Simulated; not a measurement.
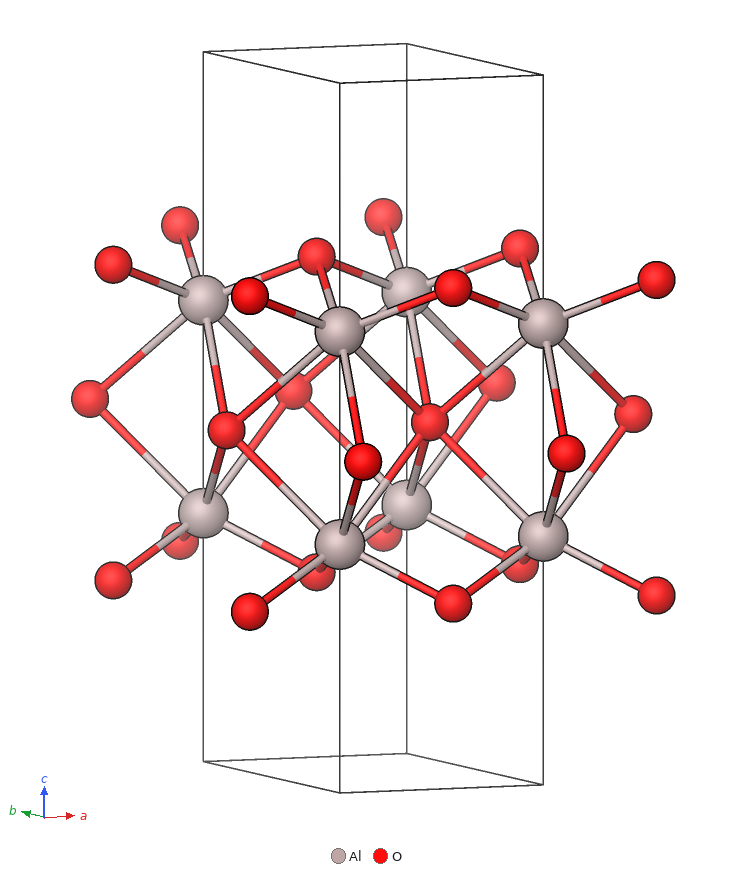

A ball-and-stick rendering, viewed from the side at a slight tilt. Lines trace the edges of the simulation cell. Outside the box, the atoms bonded to those within are drawn.

Al₂O₃, a = 2.88 Å, b = 2.88 Å, c = 10.08 Å, α = 90.00°, β = 90.00°, γ = 120.00°.

Calculation details: DFT r2SCAN, scalar-relativistic, plane waves, PAW; an energy cutoff of 500 eV, the zone sampled with 12×12×4 points, Gaussian smearing of 0.05 eV, no spin polarisation.

Is the electronic structure metallic or gapped?

An insulator at this level, with a gap of 5.26 eV on the k-mesh (the true edges may lie between mesh points, so the gap can be somewhat smaller).

The structure comes from a structure listed in the Materials Project. The cell was then strained or its atoms displaced on purpose. The program was used for an electronic-structure calculation on it.

At this level of theory the cell isn't at rest (stretched, at -10 GPa and force components up to 1.4 eV/Å), so its distances can differ from those at equilibrium, the more so the softer the solid.

Cost: the r2SCAN single point behind this (5 atoms in its input) took 20 s of wall time on one thread of virtual AMD Turin (Zen 5), with a peak memory of 0.57 GiB. Command: `dft run input.yaml --threads 1 --pin off --max-ram 2560MiB --backend cpu --events-out ev --progress --plain --runs-dir out`. The host was shared, and the program was a development build.
